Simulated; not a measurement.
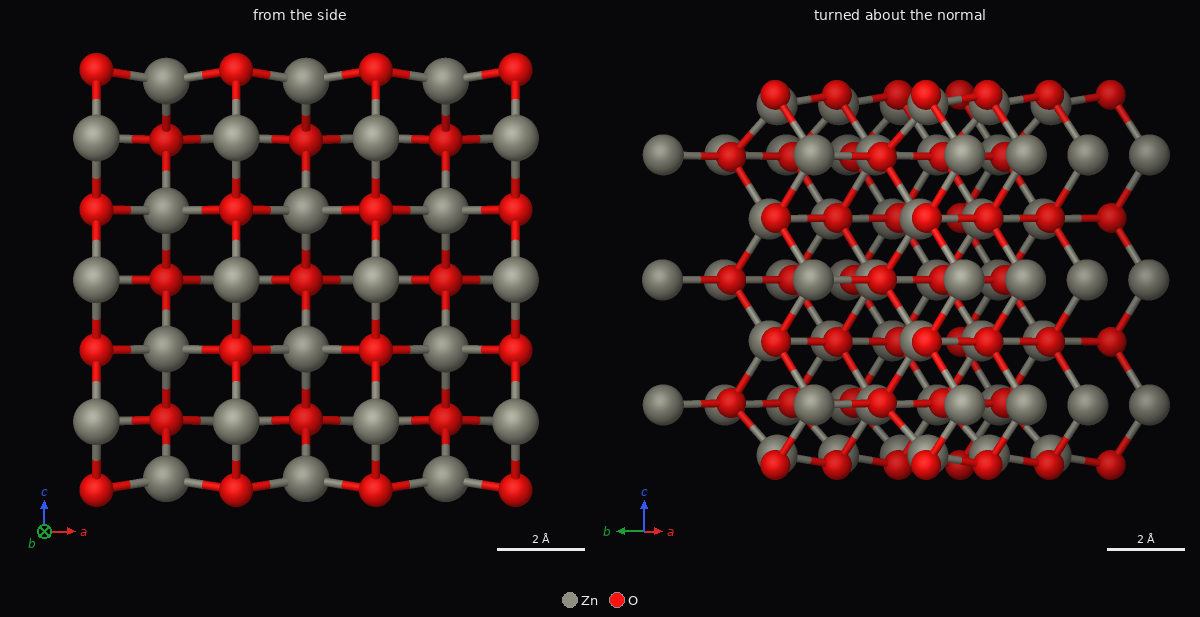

A ball-and-stick picture of a periodic slab, seen from the side and turned about the normal. The surface normal points up in side views; the vacuum is left out. 3×2 cells are drawn in the plane, with atoms at the edges repeated.

The cell holds 7 Zn, 7 O. The slab was cut from bulk ZnO (F-43m).

**Which species face the vacuum on either side?**

The top face ends in O and Zn, the bottom face in O and Zn. The two faces are alike.

**How thick is it?**

About 10 Å from the lowest to the highest atom.

**Give the sequence of planes from the top.**

Seven planes: ZnO / ZnO / ZnO / ZnO / ZnO / ZnO / ZnO.

**Which crystal face is exposed?**

(1 1 0).

Run with an electronic-structure code, DFT PBEsol, scalar-relativistic, plane waves, PAW and these settings: a kinetic-energy cutoff of 420 eV, k-mesh 11×8×1, Gaussian smearing of 0.05 eV, no spin polarisation.

**Place the band edges on the vacuum scale of the top face.**

The valence edge lies 5.98 eV below it (ionisation potential) and the conduction edge 4.93 eV (electron affinity). These are Kohn-Sham band edges, only estimates of the true removal and addition energies, and on cut faces they can belong to dangling-bond states in place of the bulk bands.

The structure comes from a structure based on an entry of the Crystallography Open Database, from which, or from its relaxed cell, a slab was cut. The atoms were relaxed in a fixed cell with the program, DFT PBEsol, scalar-relativistic, plane waves, PAW.

Run time: the PBEsol relaxation behind this (14 atoms in its input) took 6.4 min of wall time on one thread (processor not recorded). The program was a development build.
